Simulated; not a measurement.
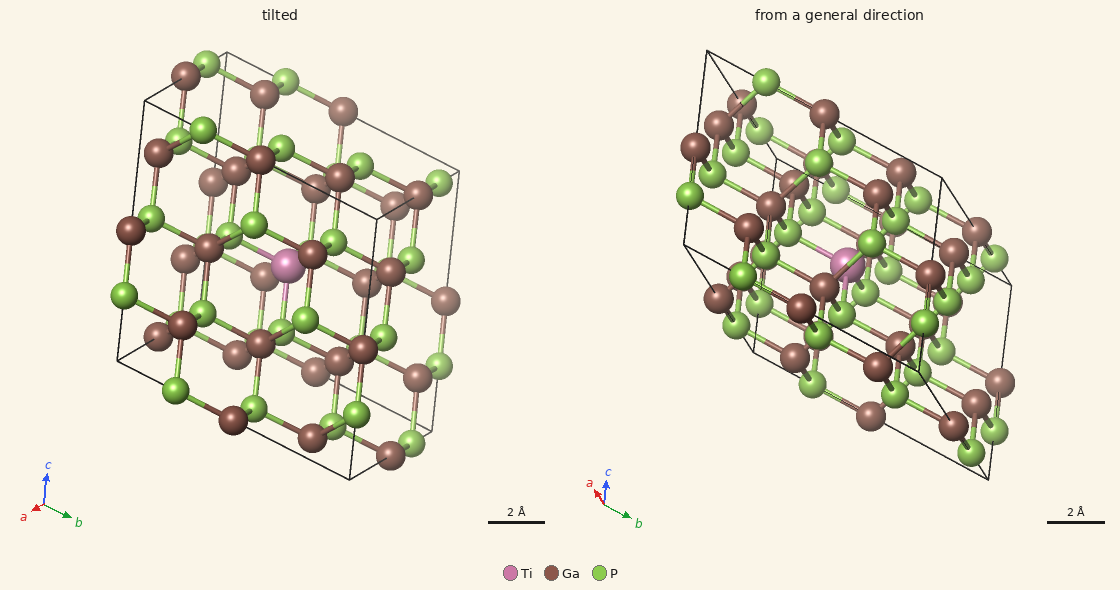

This ball-and-stick model is shown slightly off an axis and from a general direction. The edges of the supercell are marked. The host is GaP, in a cell of 32 sites, and the cell carries a charge of -1.

Question: Describe the defect.

Answer: Titanium on a gallium site (a substitutional impurity). It is bonded to four P in a tetrahedral arrangement at about 2.4 Å.

Level of theory: DFT PBE, scalar-relativistic, plane waves, PAW. Settings were plane waves up to 420 eV, k-point mesh 2×2×2, Gaussian smearing of 0.01 eV, collinear spins.

Question: Does the defective cell carry a moment?

Answer: Yes, 2.0 μB in the cell.

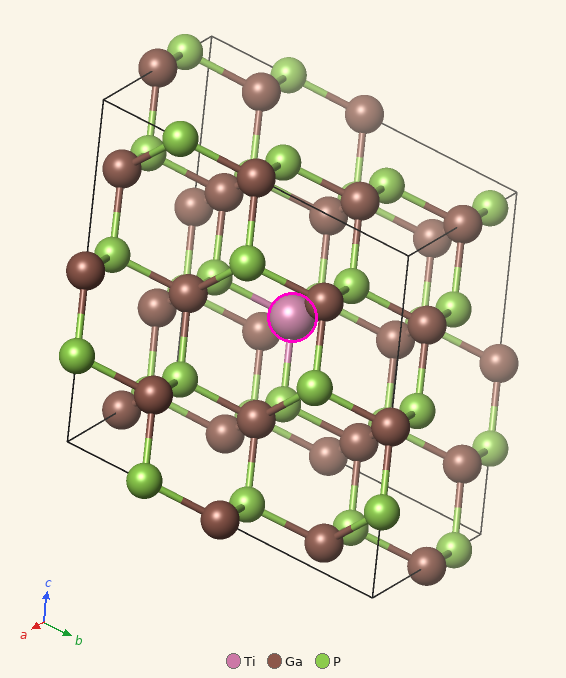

The same cell with a ring at the defect's site.

The atoms were relaxed in the host's cell with DFT PBE, scalar-relativistic, plane waves, PAW.

Cost: the PBE relaxation behind this (32 atoms in its input) took 3 min of wall time on 4 threads of Intel Xeon Platinum 8375C (Ice Lake), with a peak memory of 2.7 GiB. The machine was shared, so the time is rough. The program was a development build.
